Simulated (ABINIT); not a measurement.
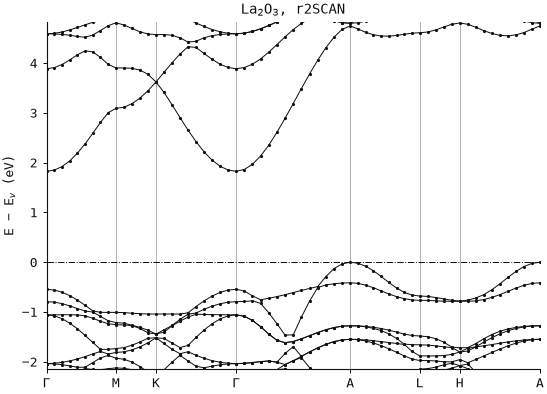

Write a caption that states what the plot shows.

Band structure of La2O3, space group P-62m (No. 189), 5 atoms in the cell (a = 6.267 Å, c = 3.300 Å (hexagonal axes)). ABINIT; r2SCAN, JTH PAW PBE v2.0, no spin polarisation, no spin-orbit coupling, 4×4×7 k mesh, 762 eV cutoff, Fermi-Dirac smearing of 0.05 eV. Energies are counted from the top of the valence band. The path runs straight from each named point to the next.

The material is gapped. The gap along this path is 1.83 eV and indirect, from the valence-band top at A to the conduction-band bottom at Γ; the smallest direct gap is 2.37 eV, at Γ. The top valence level at A is a single band, not degenerate (spin aside). The top valence band spans 1.0 eV and the lowest conduction band 3.0 eV. The direct gaps are 2.37 eV at Γ, 5.29 eV at L and 4.10 eV at M.

The PAW data sets were made with another functional. Spin-orbit coupling is left out, which matters for La. Semilocal functionals put the empty 4f levels of La too low. LDA, GGA and most meta-GGA functionals understate gaps. The usual form of La2O3 is the A type (P-3m1).

The r2SCAN band structure behind this (5 atoms in its input) needed 30 min of wall time on one thread of Arm Neoverse V2. The command was `abinit run.abi > log 2>&1`. The host was shared with other jobs.
